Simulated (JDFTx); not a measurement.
Run report: CO2, geometry relaxation (part 2 of 3)

CO2 (I-42d, 6 atoms in the cell); Kohn-Sham DFT of a periodic cell, PBEsol, PseudoDojo-SR-PBEsol-0.4.1-standard, no spin polarisation (JDFTx 1.7.0 (patched build)); cutoff 1142.88 eV, 7×7×7 k-mesh, fermi-dirac of 0.05 eV. The structure derives from a Materials Project entry.

Geometry of the input (Å; fractional positions):
```
-1.9747  1.9747  3.0141
1.9747  -1.9747  3.0141
1.9747  1.9747  -3.0141
O  0.8750  0.9598  0.5848
O  0.3750  0.2902  0.4152
O  0.0402  0.6250  0.9152
O  0.7098  0.1250  0.0848
C  0.0000  0.0000  0.0000
C  0.7500  0.2500  0.5000
```

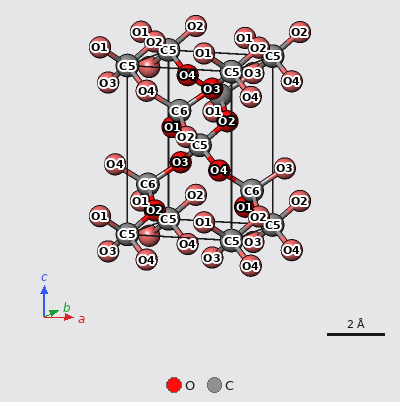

Figure 1. The starting structure (ball-and-stick view of the cell 2 times as large as that of the calculation, set on its symmetry axes, seen slightly off an axis; neighbours outside the cell are drawn fainter; atoms are numbered from 1 in the order of the input). An atom can appear more than once, as a periodic image.

### The program's output, continued
```
# Energy components:
   Eewald =      -54.9942000989574069
       EH =       21.2013866660950470
     Eloc =      -64.8765139258413228
      Enl =      -11.0284867593814937
      Exc =      -20.7459614834407766
 Exc_core =        2.5738688188940904
       KE =       52.5988996705366390
-------------------------------------
     Etot =      -75.2710071120952193
       TS =        0.0000000000000155
-------------------------------------
        F =      -75.2710071120952335

LatticeMinimize: Iter:   2  F: -75.271007112095234  |grad|_K:  7.025e-03  alpha:  1.000e+00  linmin: -5.062e-01

#--- Lowdin population analysis ---
# oxidation-state O -0.297 -0.297 -0.297 -0.297
# oxidation-state C +0.762 +0.762

-------- Electronic minimization -----------
Will mix electronic density at each iteration.
	FillingsUpdate:  mu: +0.236133498  nElectrons: 32.000000
	FillingsUpdate:  mu: +0.239147047  nElectrons: 32.000000
SCF: Cycle:  0   F: -75.271140522674457   dF: -2.585e-05   |Residual|: 2.146e-03   |deigs|: 3.589e-05
	FillingsUpdate:  mu: +0.239258830  nElectrons: 32.000000
SCF: Cycle:  1   F: -75.271144544482596   dF: -4.022e-06   |Residual|: 7.561e-04   |deigs|: 1.302e-04
	FillingsUpdate:  mu: +0.239228999  nElectrons: 32.000000
SCF: Cycle:  2   F: -75.271144855553487   dF: -3.111e-07   |Residual|: 3.002e-04   |deigs|: 7.282e-05
	FillingsUpdate:  mu: +0.239190933  nElectrons: 32.000000
SCF: Cycle:  3   F: -75.271144920171238   dF: -6.462e-08   |Residual|: 6.463e-05   |deigs|: 4.701e-05
	FillingsUpdate:  mu: +0.239193434  nElectrons: 32.000000
SCF: Cycle:  4   F: -75.271144936941241   dF: -1.677e-08   |Residual|: 3.105e-05   |deigs|: 9.781e-06
	FillingsUpdate:  mu: +0.239192691  nElectrons: 32.000000
SCF: Cycle:  5   F: -75.271144943431764   dF: -6.491e-09   |Residual|: 8.090e-06   |deigs|: 9.210e-06
	FillingsUpdate:  mu: +0.239193699  nElectrons: 32.000000
SCF: Cycle:  6   F: -75.271144946374122   dF: -2.942e-09   |Residual|: 6.218e-06   |deigs|: 9.208e-06
	FillingsUpdate:  mu: +0.239194175  nElectrons: 32.000000
SCF: Cycle:  7   F: -75.271144947761343   dF: -1.387e-09   |Residual|: 2.853e-06   |deigs|: 9.206e-06
	FillingsUpdate:  mu: +0.239194104  nElectrons: 32.000000
SCF: Cycle:  8   F: -75.271144948357232   dF: -5.959e-10   |Residual|: 2.125e-06   |deigs|: 9.130e-06
	FillingsUpdate:  mu: +0.239194198  nElectrons: 32.000000
SCF: Cycle:  9   F: -75.271144948699643   dF: -3.424e-10   |Residual|: 4.023e-07   |deigs|: 1.251e-05
SCF: Converged (|Delta E|<1.000000e-09 for 2 iters).

Setting wave functions to eigenvectors of Hamiltonian
# Lattice vectors:
R =
[     -3.71005      3.71005      3.71005  ]
[      3.71005     -3.71005      3.71005  ]
[      5.64492      5.64492     -5.64492  ]
unit cell volume = 310.797

# Strain tensor in Cartesian coordinates:
[  -0.00579935            0            0  ]
[            0  -0.00579935            0  ]
[            0            0  -0.00892383  ]

# Stress tensor in Cartesian coordinates [Eh/a0^3]:
[  7.06788e-06            0            0  ]
[            0  7.06788e-06            0  ]
[            0            0  6.59413e-05  ]

# Ionic positions in lattice coordinates:
ion O   0.875000000000000   0.960583551872385   0.585583551872385 1
ion O   0.375000000000000   0.289416448127615   0.414416448127615 1
ion O   0.039416448127615   0.625000000000000   0.914416448127615 1
ion O   0.710583551872385   0.125000000000000   0.085583551872385 1
ion C   0.000000000000000   0.000000000000000  -0.000000000000000 1
ion C   0.750000000000000   0.250000000000000   0.500000000000000 1

# Forces in Cartesian coordinates:
force O  -0.002401615298783  -0.000000000000000  -0.000000000000000 1
force O   0.002401615298783   0.000000000000000   0.000000000000000 1
force O   0.000000000000000   0.002401615298782  -0.000000000000000 1
force O   0.000000000000000  -0.002401615298782   0.000000000000000 1
force C   0.000000000000000   0.000000000000000   0.000000000000000 1
force C   0.000000000000000   0.000000000000000   0.000000000000000 1

# Energy components:
   Eewald =      -55.1466516126140078
       EH =       21.1256929038578463
     Eloc =      -64.6700270795440275
      Enl =      -11.0433495689277752
      Exc =      -20.7578343648624433
 Exc_core =        2.5738688113095449
       KE =       52.6471559620812286
-------------------------------------
     Etot =      -75.2711449486996287
       TS =        0.0000000000000153
-------------------------------------
        F =      -75.2711449486996429

LatticeMinimize: Iter:   3  F: -75.271144948699643  |grad|_K:  5.684e-03  alpha:  1.000e+00  linmin: -7.062e-01

#--- Lowdin population analysis ---
# oxidation-state O -0.297 -0.297 -0.297 -0.297
# oxidation-state C +0.762 +0.762

-------- Electronic minimization -----------
Will mix electronic density at each iteration.
	FillingsUpdate:  mu: +0.239194198  nElectrons: 32.000000
	FillingsUpdate:  mu: +0.243674388  nElectrons: 32.000000
SCF: Cycle:  0   F: -75.271228325346357   dF: -1.135e-04   |Residual|: 3.860e-03   |deigs|: 3.026e-05
	FillingsUpdate:  mu: +0.243904000  nElectrons: 32.000000
SCF: Cycle:  1   F: -75.271237968517070   dF: -9.643e-06   |Residual|: 1.455e-03   |deigs|: 1.993e-04
	FillingsUpdate:  mu: +0.243861794  nElectrons: 32.000000
SCF: Cycle:  2   F: -75.271238670092671   dF: -7.016e-07   |Residual|: 5.230e-04   |deigs|: 1.121e-04
	FillingsUpdate:  mu: +0.243804817  nElectrons: 32.000000
SCF: Cycle:  3   F: -75.271238819912057   dF: -1.498e-07   |Residual|: 1.179e-04   |deigs|: 6.418e-05
	FillingsUpdate:  mu: +0.243805829  nElectrons: 32.000000
SCF: Cycle:  4   F: -75.271238862868856   dF: -4.296e-08   |Residual|: 4.962e-05   |deigs|: 7.575e-06
	FillingsUpdate:  mu: +0.243806078  nElectrons: 32.000000
SCF: Cycle:  5   F: -75.271238881228541   dF: -1.836e-08   |Residual|: 2.006e-05   |deigs|: 7.599e-06
	FillingsUpdate:  mu: +0.243807148  nElectrons: 32.000000
SCF: Cycle:  6   F: -75.271238889598479   dF: -8.370e-09   |Residual|: 6.569e-06   |deigs|: 6.654e-06
	FillingsUpdate:  mu: +0.243807011  nElectrons: 32.000000
SCF: Cycle:  7   F: -75.271238893813077   dF: -4.215e-09   |Residual|: 1.153e-05   |deigs|: 6.751e-06
	FillingsUpdate:  mu: +0.243807006  nElectrons: 32.000000
SCF: Cycle:  8   F: -75.271238895692093   dF: -1.879e-09   |Residual|: 2.082e-05   |deigs|: 6.256e-06
	FillingsUpdate:  mu: +0.243807105  nElectrons: 32.000000
SCF: Cycle:  9   F: -75.271238896706549   dF: -1.014e-09   |Residual|: 1.544e-05   |deigs|: 8.440e-06
	FillingsUpdate:  mu: +0.243807085  nElectrons: 32.000000
SCF: Cycle: 10   F: -75.271238897124050   dF: -4.175e-10   |Residual|: 1.630e-05   |deigs|: 6.904e-06
	FillingsUpdate:  mu: +0.243807103  nElectrons: 32.000000
SCF: Cycle: 11   F: -75.271238897398931   dF: -2.749e-10   |Residual|: 1.535e-05   |deigs|: 7.604e-06
SCF: Converged (|Delta E|<1.000000e-09 for 2 iters).

Setting wave functions to eigenvectors of Hamiltonian
# Lattice vectors:
R =
[     -3.70163      3.70163      3.70163  ]
[      3.70163     -3.70163      3.70163  ]
[      5.61718      5.61718     -5.61718  ]
unit cell volume = 307.867

# Strain tensor in Cartesian coordinates:
[  -0.00805735            0            0  ]
[            0  -0.00805735            0  ]
[            0            0    -0.013794  ]

# Stress tensor in Cartesian coordinates [Eh/a0^3]:
[ -4.69321e-05            0            0  ]
[            0 -4.69321e-05            0  ]
[            0            0 -1.01041e-05  ]

# Ionic positions in lattice coordinates:
ion O   0.875000000000000   0.959608311380813   0.584608311380813 1
ion O   0.375000000000000   0.290391688619187   0.415391688619187 1
ion O   0.040391688619187   0.625000000000000   0.915391688619187 1
ion O   0.709608311380813   0.125000000000000   0.084608311380813 1
ion C   0.000000000000000   0.000000000000000  -0.000000000000000 1
ion C   0.750000000000000   0.250000000000000   0.500000000000000 1

# Forces in Cartesian coordinates:
force O  -0.003051694459563   0.000000000000000   0.000000000000000 1
force O   0.003051694459562  -0.000000000000000  -0.000000000000000 1
force O  -0.000000000000000   0.003051694459562   0.000000000000000 1
force O   0.000000000000000  -0.003051694459562  -0.000000000000000 1
force C  -0.000000000000000  -0.000000000000000  -0.000000000000000 1
force C  -0.000000000000000  -0.000000000000000  -0.000000000000000 1

# Energy components:
   Eewald =      -55.4284400255496763
       EH =       20.9681721895798070
     Eloc =      -64.2569612016128389
      Enl =      -11.0579589111773675
      Exc =      -20.7721579145525830
 Exc_core =        2.5738688001732033
       KE =       52.7022381657405603
-------------------------------------
     Etot =      -75.2712388973989164
       TS =        0.0000000000000153
-------------------------------------
        F =      -75.2712388973989306

LatticeMinimize: Iter:   4  F: -75.271238897398931  |grad|_K:  6.814e-03  alpha:  1.000e+00  linmin: -2.203e-02

#--- Lowdin population analysis ---
# oxidation-state O -0.297 -0.297 -0.297 -0.297
# oxidation-state C +0.761 +0.761

-------- Electronic minimization -----------
Will mix electronic density at each iteration.
	FillingsUpdate:  mu: +0.243807103  nElectrons: 32.000000
	FillingsUpdate:  mu: +0.249457100  nElectrons: 32.000000
SCF: Cycle:  0   F: -75.271177121170595   dF: -5.017e-04   |Residual|: 6.667e-03   |deigs|: 1.074e-04
	FillingsUpdate:  mu: +0.249840543  nElectrons: 32.000000
SCF: Cycle:  1   F: -75.271199332475376   dF: -2.221e-05   |Residual|: 2.742e-03   |deigs|: 2.749e-04
	FillingsUpdate:  mu: +0.249780489  nElectrons: 32.000000
[... 9 further cycles ...]
SCF: Cycle: 11   F: -75.271201563026892   dF: -5.853e-10   |Residual|: 2.574e-05   |deigs|: 3.496e-06
	FillingsUpdate:  mu: +0.249697931  nElectrons: 32.000000
SCF: Cycle: 12   F: -75.271201563345343   dF: -3.185e-10   |Residual|: 2.371e-05   |deigs|: 2.983e-06
SCF: Converged (|Delta E|<1.000000e-09 for 2 iters).

Setting wave functions to eigenvectors of Hamiltonian
LatticeMinimize: 	Wolfe criterion not satisfied: alpha: 1  (E-E0)/|gdotd0|: 0.317618  gdotd/gdotd0: -1.64137 (taking cubic step)

-------- Electronic minimization -----------
Will mix electronic density at each iteration.
	FillingsUpdate:  mu: +0.249697931  nElectrons: 32.000000
	FillingsUpdate:  mu: +0.246180181  nElectrons: 32.000000
SCF: Cycle:  0   F: -75.271250633265268   dF: -1.886e-04   |Residual|: 4.219e-03   |deigs|: 4.120e-05
	FillingsUpdate:  mu: +0.245907986  nElectrons: 32.000000
SCF: Cycle:  1   F: -75.271259719195783   dF: -9.086e-06   |Residual|: 1.712e-03   |deigs|: 1.742e-04
	FillingsUpdate:  mu: +0.245923814  nElectrons: 32.000000
[... 8 further cycles ...]
SCF: Cycle: 10   F: -75.271260617075171   dF: -6.006e-10   |Residual|: 2.020e-05   |deigs|: 3.690e-06
	FillingsUpdate:  mu: +0.245970037  nElectrons: 32.000000
SCF: Cycle: 11   F: -75.271260617355566   dF: -2.804e-10   |Residual|: 1.604e-05   |deigs|: 2.449e-06
SCF: Converged (|Delta E|<1.000000e-09 for 2 iters).

Setting wave functions to eigenvectors of Hamiltonian
# Lattice vectors:
R =
[     -3.69805      3.69805      3.69805  ]
[      3.69805     -3.69805      3.69805  ]
[       5.6024       5.6024      -5.6024  ]
unit cell volume = 306.465

# Strain tensor in Cartesian coordinates:
[  -0.00901435            0            0  ]
[            0  -0.00901435            0  ]
[            0            0   -0.0163877  ]

# Stress tensor in Cartesian coordinates [Eh/a0^3]:
[ -5.89926e-05            0            0  ]
[            0 -5.89926e-05            0  ]
[            0            0  -4.1257e-05  ]

# Ionic positions in lattice coordinates:
ion O   0.875000000000000   0.958720652103066   0.583720652103066 1
ion O   0.375000000000000   0.291279347896935   0.416279347896935 1
ion O   0.041279347896935   0.625000000000000   0.916279347896934 1
ion O   0.708720652103066   0.125000000000000   0.083720652103065 1
ion C   0.000000000000000   0.000000000000000  -0.000000000000000 1
ion C   0.750000000000000   0.250000000000000   0.500000000000000 1

# Forces in Cartesian coordinates:
force O  -0.002571630623132  -0.000000000000001  -0.000000000000000 1
force O   0.002571630623131   0.000000000000000   0.000000000000000 1
force O  -0.000000000000000   0.002571630623131   0.000000000000000 1
force O  -0.000000000000000  -0.002571630623131  -0.000000000000000 1
force C  -0.000000000000000  -0.000000000000000   0.000000000000000 1
force C  -0.000000000000000   0.000000000000000  -0.000000000000000 1

# Energy components:
   Eewald =      -55.6098181139940806
       EH =       20.8540354785430146
     Eloc =      -63.9682941556208604
      Enl =      -11.0580923919468201
      Exc =      -20.7758421590977385
 Exc_core =        2.5738688065170825
       KE =       52.7128819182438448
-------------------------------------
     Etot =      -75.2712606173555514
       TS =        0.0000000000000160
-------------------------------------
        F =      -75.2712606173555656

LatticeMinimize: Iter:   5  F: -75.271260617355566  |grad|_K:  6.629e-03  alpha:  3.802e-01  linmin: -6.394e-04

#--- Lowdin population analysis ---
# oxidation-state O -0.297 -0.297 -0.297 -0.297
# oxidation-state C +0.760 +0.760

-------- Electronic minimization -----------
Will mix electronic density at each iteration.
	FillingsUpdate:  mu: +0.245970037  nElectrons: 32.000000
	FillingsUpdate:  mu: +0.249325243  nElectrons: 32.000000
SCF: Cycle:  0   F: -75.265308640442598   dF: -4.566e-02   |Residual|: 1.055e-01   |deigs|: 2.083e-03
	FillingsUpdate:  mu: +0.249347693  nElectrons: 32.000000
SCF: Cycle:  1   F: -75.270081771142870   dF: -4.773e-03   |Residual|: 4.571e-02   |deigs|: 5.484e-03
	FillingsUpdate:  mu: +0.246913042  nElectrons: 32.000000
[... 11 further cycles ...]
SCF: Cycle: 13   F: -75.271244994630436   dF: -7.923e-10   |Residual|: 1.705e-05   |deigs|: 2.544e-06
	FillingsUpdate:  mu: +0.246197912  nElectrons: 32.000000
SCF: Cycle: 14   F: -75.271244994960611   dF: -3.302e-10   |Residual|: 1.597e-05   |deigs|: 2.048e-06
SCF: Converged (|Delta E|<1.000000e-09 for 2 iters).

Setting wave functions to eigenvectors of Hamiltonian
LatticeMinimize: 	Wolfe criterion not satisfied: alpha: 1  (E-E0)/|gdotd0|: 0.0721007  gdotd/gdotd0: -1.153 (taking cubic step)

-------- Electronic minimization -----------
Will mix electronic density at each iteration.
	FillingsUpdate:  mu: +0.246197912  nElectrons: 32.000000
	FillingsUpdate:  mu: +0.246284772  nElectrons: 32.000000
SCF: Cycle:  0   F: -75.271308515893182   dF: -1.825e-04   |Residual|: 3.225e-03   |deigs|: 3.804e-05
	FillingsUpdate:  mu: +0.246111704  nElectrons: 32.000000
SCF: Cycle:  1   F: -75.271310613554817   dF: -2.098e-06   |Residual|: 1.564e-03   |deigs|: 7.893e-05
	FillingsUpdate:  mu: +0.246059914  nElectrons: 32.000000
[... 7 further cycles ...]
SCF: Cycle:  9   F: -75.271311105560713   dF: -5.668e-10   |Residual|: 5.895e-06   |deigs|: 6.360e-07
	FillingsUpdate:  mu: +0.246080042  nElectrons: 32.000000
SCF: Cycle: 10   F: -75.271311105890192   dF: -3.295e-10   |Residual|: 1.483e-05   |deigs|: 1.847e-06
SCF: Converged (|Delta E|<1.000000e-09 for 2 iters).

Setting wave functions to eigenvectors of Hamiltonian
# Lattice vectors:
R =
[     -3.69932      3.69932      3.69932  ]
[      3.69932     -3.69932      3.69932  ]
[      5.59773      5.59773     -5.59773  ]
unit cell volume = 306.419

# Strain tensor in Cartesian coordinates:
[  -0.00867473            0            0  ]
[            0  -0.00867473            0  ]
[            0            0   -0.0172083  ]

# Stress tensor in Cartesian coordinates [Eh/a0^3]:
[ -1.47953e-05            0            0  ]
[            0 -1.47953e-05            0  ]
[            0            0 -2.36045e-05  ]

# Ionic positions in lattice coordinates:
ion O   0.875000000000000   0.957412731628879   0.582412731628879 1
ion O   0.375000000000000   0.292587268371121   0.417587268371121 1
ion O   0.042587268371121   0.625000000000000   0.917587268371121 1
ion O   0.707412731628879   0.125000000000000   0.082412731628879 1
ion C   0.000000000000000   0.000000000000000  -0.000000000000000 1
ion C   0.750000000000000   0.250000000000000   0.500000000000000 1

# Forces in Cartesian coordinates:
force O  -0.000073594709829  -0.000000000000000   0.000000000000000 1
force O   0.000073594709829  -0.000000000000000  -0.000000000000000 1
force O  -0.000000000000000   0.000073594709829   0.000000000000000 1
force O  -0.000000000000000  -0.000073594709829   0.000000000000000 1
force C  -0.000000000000000   0.000000000000000  -0.000000000000000 1
force C   0.000000000000000  -0.000000000000000  -0.000000000000000 1

# Energy components:
   Eewald =      -55.7536563657276147
       EH =       20.7336066223190087
     Eloc =      -63.6864173989864426
      Enl =      -11.0369459318430678
      Exc =      -20.7660463436822127
 Exc_core =        2.5738687576704811
       KE =       52.6642795543596520
-------------------------------------
     Etot =      -75.2713111058901774
       TS =        0.0000000000000157
-------------------------------------
        F =      -75.2713111058901916

LatticeMinimize: Iter:   6  F: -75.271311105890192  |grad|_K:  1.425e-03  alpha:  4.675e-01  linmin:  3.536e-04

#--- Lowdin population analysis ---
# oxidation-state O -0.296 -0.296 -0.296 -0.296
# oxidation-state C +0.759 +0.759

-------- Electronic minimization -----------
Will mix electronic density at each iteration.
	FillingsUpdate:  mu: +0.246080042  nElectrons: 32.000000
	FillingsUpdate:  mu: +0.245561990  nElectrons: 32.000000
SCF: Cycle:  0   F: -75.271315177048251   dF: -6.467e-07   |Residual|: 3.050e-04   |deigs|: 1.219e-06
	FillingsUpdate:  mu: +0.245555685  nElectrons: 32.000000
SCF: Cycle:  1   F: -75.271315273512130   dF: -9.646e-08   |Residual|: 1.203e-04   |deigs|: 2.079e-05
	FillingsUpdate:  mu: +0.245563648  nElectrons: 32.000000
[... 2 further cycles ...]
SCF: Cycle:  4   F: -75.271315286931198   dF: -6.561e-10   |Residual|: 5.815e-06   |deigs|: 7.334e-07
	FillingsUpdate:  mu: +0.245568785  nElectrons: 32.000000
SCF: Cycle:  5   F: -75.271315287196799   dF: -2.656e-10   |Residual|: 1.801e-06   |deigs|: 3.751e-07
SCF: Converged (|Delta E|<1.000000e-09 for 2 iters).

Setting wave functions to eigenvectors of Hamiltonian
# Lattice vectors:
R =
[     -3.70039      3.70039      3.70039  ]
[      3.70039     -3.70039      3.70039  ]
[      5.60031      5.60031     -5.60031  ]
unit cell volume = 306.738

# Strain tensor in Cartesian coordinates:
[   -0.0083874            0            0  ]
[            0   -0.0083874            0  ]
[            0            0   -0.0167556  ]

# Stress tensor in Cartesian coordinates [Eh/a0^3]:
[ -4.03413e-06            0            0  ]
[            0 -4.03413e-06            0  ]
[            0            0 -1.32019e-05  ]
```

Command: `jdftx -c 2 -i CO2.in -o CO2.out`.
